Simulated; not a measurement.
## Run report: CrIr₃, single-point calculation (part 2 of 2)

Continued. System: CrIr₃ (Pm-3m, 4 atoms in the cell). Method: DFT, PBE, PAW with the program's default frozen-core files, scalar-relativistic, spin-polarised; cutoff 420 eV, 9×9×9 k-mesh, Fermi–Dirac smearing of 0.05 eV, collinear spins. The structure derives from a Materials Project entry. It belongs to a series of runs on one base structure; here: free moments from the typed start, PAW files.

File populations.tsv
```
# site	symbol	l	j	q_up	q_dn
# orbitals = lowdin
# n_electrons = 65.000000
# spilling = 0.010811
0	Cr	0_3S	-	0.996709	0.996438
0	Cr	0_4S	-	0.431399	0.425999
0	Cr	1_3P	-	2.998139	2.997872
0	Cr	2_3D	-	1.674457	3.448789
1	Ir	0_5S	-	0.991597	0.991987
1	Ir	0_6S	-	0.483987	0.472225
1	Ir	1_5P	-	2.997510	2.998014
1	Ir	2_5D	-	4.013259	3.827260
2	Ir	0_5S	-	0.991597	0.991987
2	Ir	0_6S	-	0.483987	0.472225
2	Ir	1_5P	-	2.997510	2.998014
2	Ir	2_5D	-	4.013259	3.827260
3	Ir	0_5S	-	0.991597	0.991987
3	Ir	0_6S	-	0.483987	0.472225
3	Ir	1_5P	-	2.997510	2.998014
3	Ir	2_5D	-	4.013259	3.827260
```

File rho_z.tsv
```
# z_ang	rho[e/angstrom^3]	rho_spin[e/angstrom^3]
# format = dft-planar-average/11
# lattice	3.814137413	0.000000000	0.000000000
# lattice	0.000000000	3.814137413	0.000000000
# lattice	0.000000000	0.000000000	3.814137413
# sites	4
# site	24	0.000000000	0.000000000	0.000000000
# site	77	0.000000000	1.907068707	1.907068707
# site	77	1.907068707	1.907068707	0.000000000
# site	77	1.907068707	0.000000000	1.907068707
0.000000	2.054900e0	-1.264169e-1
0.141264	1.919703e0	-1.127786e-1
0.282529	1.575701e0	-8.200956e-2
0.423793	1.160082e0	-5.197024e-2
0.565057	8.015000e-1	-3.107866e-2
0.706322	5.685836e-1	-1.748554e-2
0.847586	4.695890e-1	-8.279112e-3
0.988850	4.765956e-1	-1.807371e-3
1.130115	5.826351e-1	4.028538e-3
1.271379	8.116612e-1	1.001203e-2
1.412643	1.147011e0	1.568893e-2
1.553908	1.510856e0	1.921970e-2
1.695172	1.803440e0	1.926149e-2
1.836437	1.959789e0	1.762883e-2
1.977701	1.959789e0	1.762883e-2
2.118965	1.803440e0	1.926149e-2
2.260230	1.510856e0	1.921970e-2
2.401494	1.147011e0	1.568893e-2
2.542758	8.116612e-1	1.001203e-2
2.684023	5.826351e-1	4.028538e-3
2.825287	4.765956e-1	-1.807371e-3
2.966551	4.695890e-1	-8.279112e-3
3.107816	5.685836e-1	-1.748554e-2
3.249080	8.015000e-1	-3.107866e-2
3.390344	1.160082e0	-5.197024e-2
3.531609	1.575701e0	-8.200956e-2
3.672873	1.919703e0	-1.127786e-1
```

File v_z.tsv
```
# z_ang	v_es[eV]	v_tot_up[eV]	v_tot_dn[eV]
# format = dft-planar-average/11
# xc	pbe
# density_cutoff_ev	1680
# datasets	Cr=:simpson_from_first_knot:soft	Ir=:simpson_from_first_knot:soft
# lattice	3.814137413	0.000000000	0.000000000
# lattice	0.000000000	3.814137413	0.000000000
# lattice	0.000000000	0.000000000	3.814137413
# sites	4
# site	24	0.000000000	0.000000000	0.000000000
# site	77	0.000000000	1.907068707	1.907068707
# site	77	1.907068707	1.907068707	0.000000000
# site	77	1.907068707	0.000000000	1.907068707
0.000000	6.552969e0	-8.509885e0	-8.891729e0
0.141264	7.059790e0	-7.841360e0	-8.197031e0
0.282529	8.555403e0	-5.872454e0	-6.171925e0
0.423793	1.090916e1	-2.823084e0	-3.068336e0
0.565057	1.382909e1	8.720757e-1	6.562695e-1
0.706322	1.673481e1	4.428289e0	4.242156e0
0.847586	1.879488e1	6.821386e0	6.680869e0
0.988850	1.900157e1	6.905405e0	6.827398e0
1.130115	1.706013e1	4.371817e0	4.390742e0
1.271379	1.374394e1	1.725526e-1	2.662763e-1
1.412643	9.995411e0	-4.573814e0	-4.455973e0
1.553908	6.574446e0	-8.915799e0	-8.800108e0
1.695172	3.998833e0	-1.215828e1	-1.206083e1
1.836437	2.614675e0	-1.387713e1	-1.379437e1
1.977701	2.614675e0	-1.387713e1	-1.379437e1
2.118965	3.998833e0	-1.215828e1	-1.206083e1
2.260230	6.574446e0	-8.915799e0	-8.800108e0
2.401494	9.995411e0	-4.573814e0	-4.455973e0
2.542758	1.374394e1	1.725526e-1	2.662763e-1
2.684023	1.706013e1	4.371817e0	4.390742e0
2.825287	1.900157e1	6.905405e0	6.827398e0
2.966551	1.879488e1	6.821386e0	6.680869e0
3.107816	1.673481e1	4.428289e0	4.242156e0
3.249080	1.382909e1	8.720757e-1	6.562695e-1
3.390344	1.090916e1	-2.823084e0	-3.068336e0
3.531609	8.555403e0	-5.872454e0	-6.171925e0
3.672873	7.059790e0	-7.841360e0	-8.197031e0
```

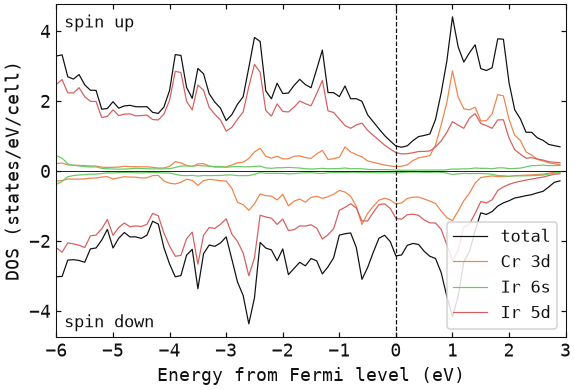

Figure 1. Density of states (projected on Löwdin-orthogonalised atomic shells), with energies from the Fermi level. There are states at the Fermi level: a metal at this level of theory.

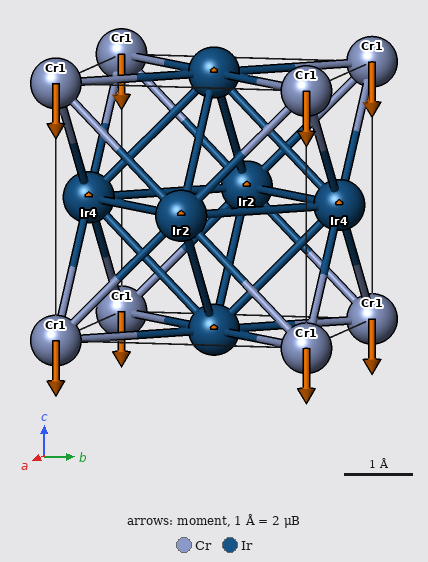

Figure 2. Magnetic moments of the sites as orange arrows (ball-and-stick view of the cell of the calculation, seen slightly off an axis; atoms are numbered from 1 in the order of the input); small moments hardly show. The run is collinear, so the axis drawn is arbitrary. Site moments: Cr1 (−1.69 μB); all 3 Ir atoms (0.18 μB). They are counted near the atoms and needn't add up to the moment of the cell.

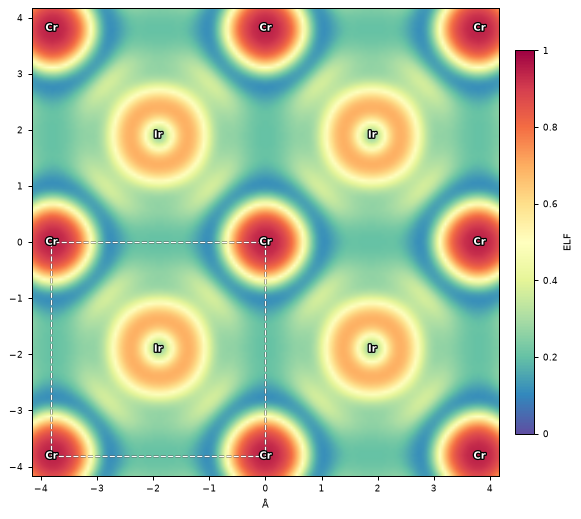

Figure 3. Electron localisation function on the (010) plane of the conventional cell. The section cuts through Cr and Ir sites. Cr–Ir (2.70 Å): the ELF is about 0.35 at the midpoint (no shared electron pair). The strong features right at Cr and Ir lie inside the PAW spheres (semicore, d or f shells) and say nothing about bonding. In a PAW calculation such maps are meaningful between the atoms, not at the nuclei.

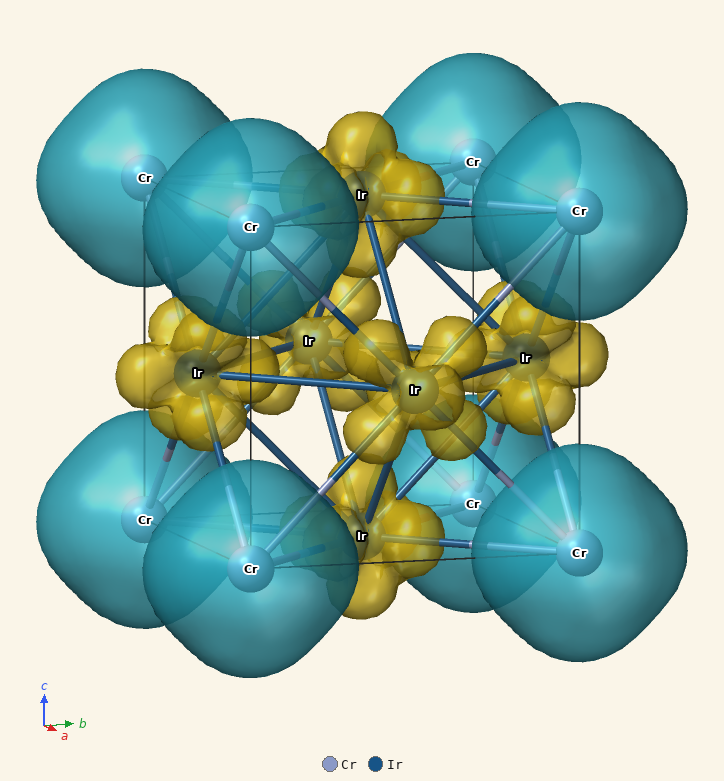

Figure 4. Isosurfaces of the spin density at +0.04 (yellow) and −0.04 e/Å³ (cyan), seen slightly off an axis. Sticks mark near contacts. The outline is the cell set on symmetry axes. The cell of the calculation (4 atoms) carries 1.2 μB net.

This output came from the following input.

Input file
```yaml
crystal:
  lattice:
    - [3.8141374133, 0.0, 0.0]
    - [0.0, 3.8141374133, 0.0]
    - [0.0, 0.0, 3.8141374133]
  atoms:
    - { symbol: Cr, position: [0.0, 0.0, 0.0], spin: -3.0 }
    - { symbol: Ir, position: [0.0, 0.5, 0.5], spin: 0.8 }
    - { symbol: Ir, position: [0.5, 0.5, 0.0], spin: 0.8 }
    - { symbol: Ir, position: [0.5, 0.0, 0.5], spin: 0.8 }
magnetization:
  spin_polarized: true
kpoints:
  mp_grid: { grid: [9, 9, 9] }
scf:
  occupations: { method: fermi_dirac, width: 0.05 }
  lower_state_search: "off"
hamiltonian:
  xc: pbe
  pseudopotentials: { kind: paw }
output:
  forces: true
  stress: true
  eigenvalues: true
  populations: true
  dos: { projected: true, de: 0.1, e_range: [-8, 5] }
  write_density: true
  write_potential: true
  elf: true
  volumetric_format: npy
```

Command:
```bash
dft run input.yaml --threads 2 --pin off --max-ram 6144MiB --backend cpu --events-out ev --progress --plain --runs-dir out
```

Key numbers

| quantity | value |
| --- | --- |
| outcome | converged |
| space group (tolerance 0.01 Å) | Pm-3m (221) |
| electrons treated | 65 |
| free energy | −39184.5767 eV |
| Fermi energy | 23.526 eV |
| net moment of the cell | −1.16 μB |
| integrated absolute moment | 2.38 μB |
| pressure | 1.31 GPa |
| electronic character | metal |
| largest force (length of the vector) | under 0.001 eV/Å |
| hardware | 2 threads of Arm Neoverse V1, 24 GiB of memory available, shared host |
| wall time | 12 s (CPU time 23 s) |
| peak memory | 0.41 GiB |

Remarks

Spin–orbit coupling is left out, which matters for Ir.
